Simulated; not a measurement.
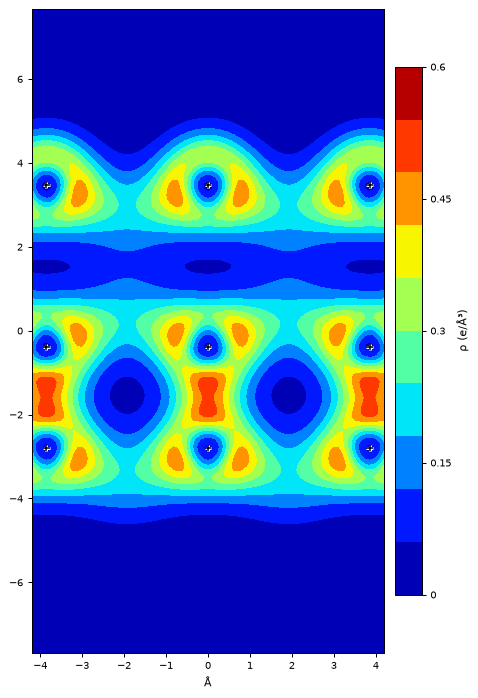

The valence electron density on a plane through atoms (crosses mark nuclei in the plane).

Method: DFT PBE, scalar-relativistic, plane waves, PAW.

Candidates:
A. InP (slab), a = 3.92 Å, b = 3.92 Å, c = 26.20 Å, α = 90.00°, β = 90.00°, γ = 120.00°. Not relaxed (largest force component 0.8 eV/Å).
B. AlCu₃ (interface cell), a = 5.21 Å, b = 5.21 Å, c = 12.75 Å, α = 90.00°, β = 90.00°, γ = 120.00°. Computed without spin polarisation.
C. Si (slab), a = 3.85 Å, b = 3.85 Å, c = 22.17 Å, α = 90.00°, β = 90.00°, γ = 120.00°. 

> Which system is this?

Candidate C: Si on the (010) plane of the calculation cell, a cut from vacuum to vacuum, which holds Si. Si–Si (2.41 Å): the density is about 0.49 e/Å³ at the midpoint.

Time and hardware: 3 timed runs behind this took 24 to 89 s of wall time each, on 1 to 4 threads of Intel Xeon 6975P-C (Granite Rapids) or Intel Xeon Platinum 8375C (Ice Lake). Shared hosts; development build.
